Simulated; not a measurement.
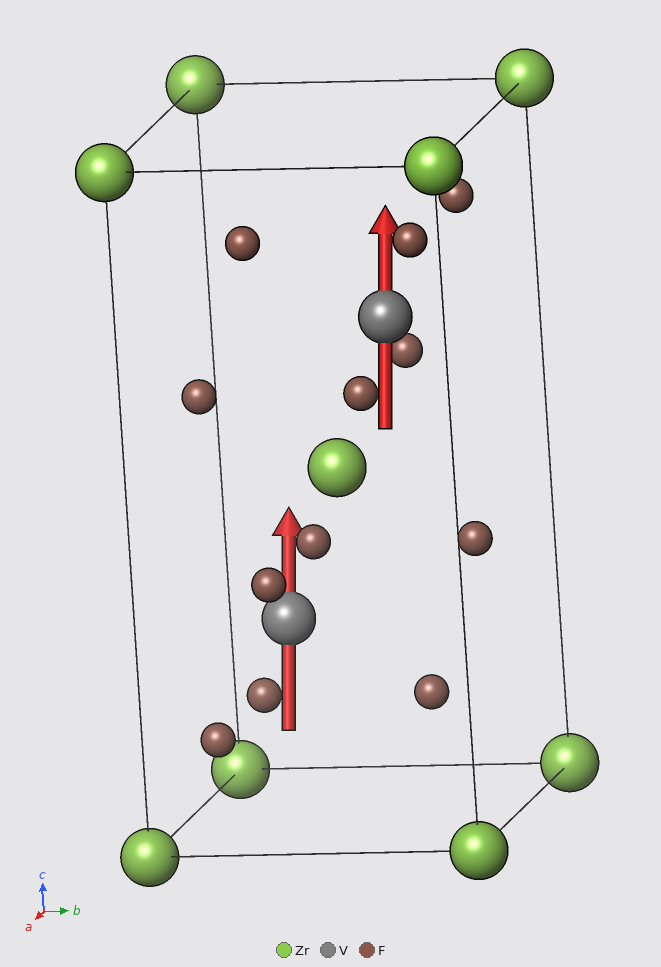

Shown here is a spheres-only view of the crystal, taken slightly off an axis. The edges of the cell (the run's own, in a reduced setting) are marked. Arrows are the site magnetic moments above 0.25 μB (those induced on non-metal atoms are left out); longer means larger, and red and blue are up and down (without spin-orbit coupling the axis itself is arbitrary).

This is one of several states within 2 meV/atom of each other for ZrVF6. Setup: DFT, PAW plane waves, PBE+U; E_cut = 420 eV, k-points about 0.32 Å⁻¹ apart, Fermi-Dirac smearing of 0.1 eV, U = 2.15 eV and J = 0.42 eV on V d, collinear spins.

Q: Characterise the magnetic order.

A: Ferromagnetic (within this cell). Site moments: 2 V +2.2 μB. The net spin moment of the whole cell is 6.0 μB, including what lies between the atoms and on sites without an arrow.

This is a structure as deposited in the Crystallography Open Database, scaled to 104.6 % of the listed volume, not relaxed. The program was used for an electronic-structure calculation on it.

The run behind this (16 atoms in its input) took 2.1 min of wall time on 2 threads (processor not recorded). The program was a development build.
